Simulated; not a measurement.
System: SiO₂, space group P6_422 (No. 181).

Structure:
```
CELL_PARAMETERS angstrom
5.08056 0.00000 0.00000
-2.54028 4.39989 0.00000
0.00000 0.00000 5.55859
ATOMIC_POSITIONS crystal
Si 0.00000 0.50000 0.33333
Si 0.50000 0.50000 0.66667
Si 0.50000 0.00000 0.00000
O 0.58440 0.79220 0.83333
O 0.79220 0.58440 0.50000
O 0.79220 0.20780 0.16667
O 0.41560 0.20780 0.83333
O 0.20780 0.41560 0.50000
O 0.20780 0.79220 0.16667
```

Calculation: perturbation theory at the zone centre of a relaxed insulator, optical modes (intensities summed over a level), dielectric tensors and Born charges, a negative frequency is imaginary, spin-unpolarised plane waves. Level: PBEsol.

periodic directions 3; potentials PAW; wave cutoff 420 eV; k mesh 6×6×4.

Describe the result: the infrared spectrum of the zone-centre phonons.

One mode is imaginary, the softest at 62.7i cm⁻¹, so the structure is dynamically unstable. The strongest infrared line is at 1071.2 cm⁻¹, followed by 1075.2 (52 % of it), 388.3 (24 % of it) and 395.5 (16 % of it).

```csv
frequency (cm⁻¹),degeneracy,infrared ((debye/Å)²/amu)
-62.7,1,0
73.5,2,0.033
232.0,2,0
342.9,1,0
373.8,2,0
387.0,1,0
388.3,2,22.6
395.5,1,14.4
416.4,1,0
659.3,2,0
757.6,1,0
763.1,2,6.52
1071.2,2,93
1075.2,1,48.7
1095.8,1,0
1174.4,2,0
```

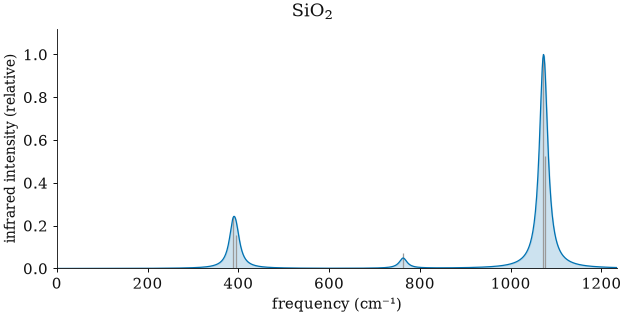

Lines are broadened by Lorentzians of 21 cm⁻¹ full width; the spectrum is scaled to its strongest line. These are zero-field (TO) frequencies; inactive modes don't show. Modes with imaginary frequency are left out of the spectrum.

Timing: the PBEsol phonon run behind this took 80 s of wall time on 4 threads of Arm Neoverse V1, with a peak memory of 1.5 GiB. The command was `dft run input.yaml --threads 4 --pin off --max-ram 6451MiB --backend cpu --events-out ev --progress --plain --runs-dir out`. The host was shared with other jobs. The program was a development build.
